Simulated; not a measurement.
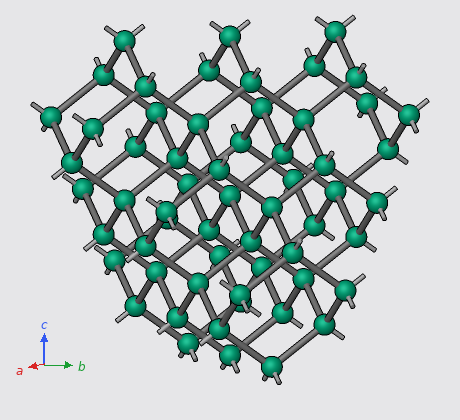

The net above was derived from one of the structures below (computed or model cells, partly hypothetical) by pruning terminal atoms and folding two-connected atoms into edges (only the bonds listed count; of a layer or chain structure one layer or chain is shown).

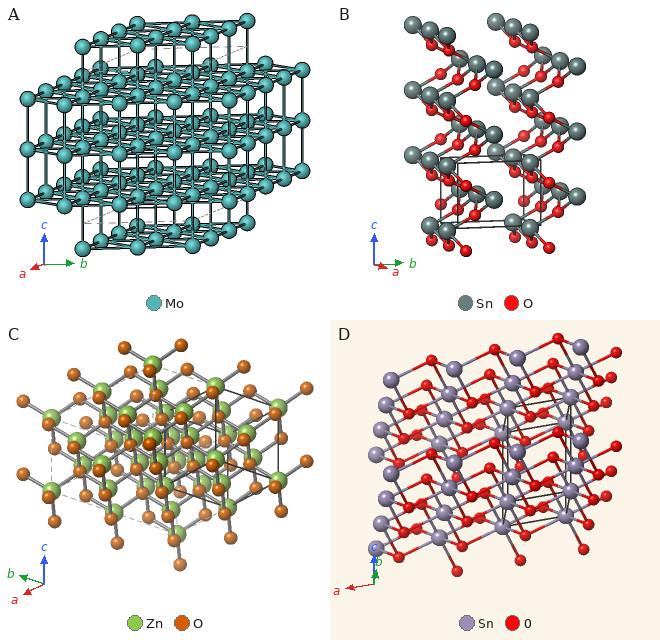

A: Mo (bonds: Mo–Mo below 3.1 Å)
B: SnO (bonds: O–Sn below 2.4 Å)
C: ZnO (bonds: O–Zn below 2.3 Å)
D: SnO2 (bonds: O–Sn below 2.4 Å)
All are geometries used in or obtained from electronic-structure calculations.

Question: Which structure gives this net?

Answer: C, ZnO: a uninodal 4-connected, three-periodic net; Zn and O are 4-connected nodes. It is the dia net, known from diamond, zinc blende and cristobalite. The others give a uninodal 8-connected, three-periodic net (A), a uninodal 3-connected, two-periodic (layers) net (B) and a binodal (3,6)-connected, two-periodic (layers) net (D).

Run times: 4 timed runs behind this needed 3 to 59 s of wall time each, on one thread of Intel Xeon Platinum 8488C (Sapphire Rapids), where recorded. Some hosts were shared, so the times are rough. The program was a development build.
